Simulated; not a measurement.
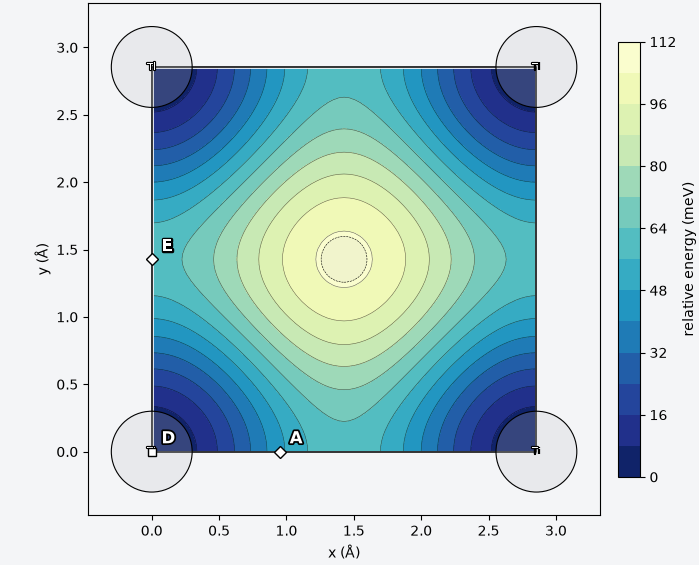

Cl on a Ti(100) slab cut from the Fm-3m phase, its upper half relaxed before the scan (12 atoms of substrate and one adsorbate in a 2 × 2 cell). 
- Cl is moved over the surface cell at a fixed height above a rigid substrate; the origin of the map has the adsorbate above Ti9; the height is held at 3.00 Å.
- Places are given modulo a cell vector. The map is drawn in real space over the plane of the surface.
- Grid: 6 × 6 points; 10 points were computed and 26 follow by symmetry.
- Places are given in fractions of the 1 × 1 surface cell.
- Energies are in meV, from the lowest grid point.
- The runs have no spin polarisation, so an open-shell adsorbate far from the surface lies too high. At a fixed height the lowest place need not be the adsorption site.
- All numbers below come from an electronic-structure code, DFT PBE+D3(BJ), scalar-relativistic, plane waves, PAW. Settings: cutoff 420 eV, k-mesh 5×5×1, gaussian smearing 0.1 eV, no spin polarisation.

In the figure: filled contours, labelled circles for the atoms of the top layer and small ones for the second layer, the outline of one cell of the plane, lettered points. Between grid points the surface is interpolated.

Q: Is E the lowest point of the computed grid?

A: No. E lies 61 meV above the lowest grid point, which is at the top site over a surface Ti atom, (0/6, 0/6) of the cell vectors.

Q: What kind of point is each of A, D, E: minimum, saddle, maximum or slope?

A: A: on a slope; D: minimum; E: saddle point. (In these two coordinates alone; a stationary point may lie a little off the grid point.)

PAW datasets: the set soft_1.

Run time: the run behind this (13 atoms in its input) needed 15 min on 2 threads of Intel Xeon at 2.5 GHz (Skylake/Cascade Lake). Command: `dft run input.yaml --threads 2 --pin off --max-ram 6144MiB --backend cpu --events-out ev --progress --plain --runs-dir out`. The host was shared with other jobs. The program was a development build.
